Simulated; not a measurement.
Crystal: GaSb, the input geometry of an electronic-structure calculation (not necessarily at equilibrium); the starting structure was generated, so it need not be a known form of this composition.

```cif
data_structure
_symmetry_space_group_name_H-M 'P6_3/mmc'
_symmetry_Int_Tables_number 194
_cell_length_a 4.6886
_cell_length_b 4.6886
_cell_length_c 5.9148
_cell_angle_alpha 90.000
_cell_angle_beta 90.000
_cell_angle_gamma 120.000
_cell_volume 112.61
loop_
_atom_site_label
_atom_site_type_symbol
_atom_site_symmetry_multiplicity
_atom_site_Wyckoff_symbol
_atom_site_fract_x
_atom_site_fract_y
_atom_site_fract_z
_atom_site_occupancy
Ga1 Ga 2 c 0.33333 0.66667 0.25000 1
Sb1 Sb 2 d 0.66667 0.33333 0.25000 1
```

What does its first Brillouin zone look like, and which path through it is standard?

It has a primitive hexagonal lattice (hP; extended symbol hP2). The zone is a hexagonal prism in its combinatorial type: 8 faces (6 with 4 edges, 2 with 6 edges), 18 edges, 12 vertices. Path: Γ–M–K–Γ–A–L–H–A | L–M | H–K.

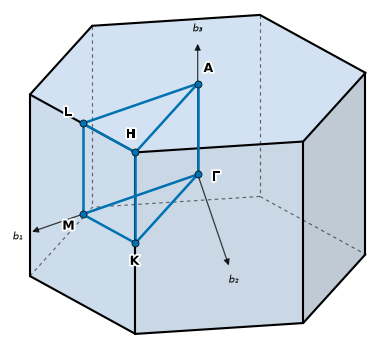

Labels and path follow the convention of Hinuma et al. (2017), as computed by seekpath; the arrows show the directions of the reciprocal primitive vectors b₁, b₂, b₃, in which coordinates are given; lengths include the factor 2π.

```tsv
point	k₁	k₂	k₃	length of k (1/Å)
Γ	0	0	0	0.000
A	0	0	1/2	0.531
K	1/3	1/3	0	0.893
H	1/3	1/3	1/2	1.039
M	1/2	0	0	0.774
L	1/2	0	1/2	0.938
```

Timing: the HSE06 single point behind this (4 atoms in its input) took 33 s of wall time on 4 threads of Arm Neoverse V1, with a peak memory of 2 GiB. Command: `dft run input.yaml --threads 4 --pin off --max-ram 3686MiB --backend cpu --events-out ev --progress --plain --runs-dir out`. The host was shared, and the program was a development build.
